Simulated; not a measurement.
The input:

```
crystal:
  lattice:
    - [3.7068661351, 0.0, 0.0]
    - [-1.8534330675, 3.3707522535, 0.0]
    - [0.0, 0.0, 31.1216233429]
  atoms:
    - { symbol: Se, position: [0.6666666667, 0.3333333333, 0.4574342816] }
    - { symbol: Pt, position: [0.0, 0.0, 0.5] }
    - { symbol: Se, position: [0.3333333333, 0.6666666667, 0.5425657184] }
  periodic: [true, true, false]
basis:
  ecutwfc: 420
kpoints:
  mp_grid: { grid: [12, 12, 1] }
  band_path:
    path:
      - [0, 0, 0]
      - [0.5, 0, 0]
      - [0.3333333333333, 0.3333333333333, 0]
      - [0, 0, 0]
    npoints: 8
hamiltonian:
  xc: pbe
  dispersion: d3bj
scf:
  occupations: { method: gaussian, width: 0.02 }
output:
  forces: true
  stress: true
  eigenvalues: true
  write_density: true
  write_potential: true
  elf: true
  volumetric_format: npy
relax:
  adjacent_minimum: "off"
  f_tol: 0.01
  max_steps: 40
```

Run as:
```bash
dft run input.yaml --threads 2 --pin off --max-ram 5120MiB --backend cpu --events-out ev --progress --plain --runs-dir out
```

What does the potential across the slab give for the band edges against vacuum?

From the vacuum level at the right face the ionisation potential is 5.64 eV and the electron affinity 4.43 eV; the left face gives the same. The slab's gap, their difference before rounding, is 1.21 eV. The two vacuum levels agree, so the slab has no net dipole along its normal. The outermost atoms are 2.5 Å apart, which leaves 28.6 Å of vacuum in a cell 31.1 Å high.

Spin-orbit coupling is left out, which matters for Pt.

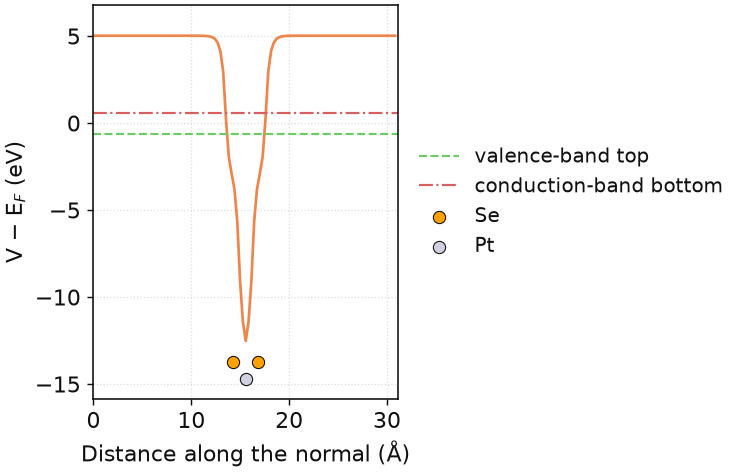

Plane-averaged electrostatic potential energy of an electron across the slab; circles at the bottom mark the heights of the atoms (positions after relaxation).

Time and hardware: the PBE+D3(BJ) relaxation behind this (3 atoms in its input) took 67 s of wall time on 2 threads of Arm Neoverse V2, with a peak memory of 0.81 GiB. The host was shared, so the time is rough. The program was a development build.
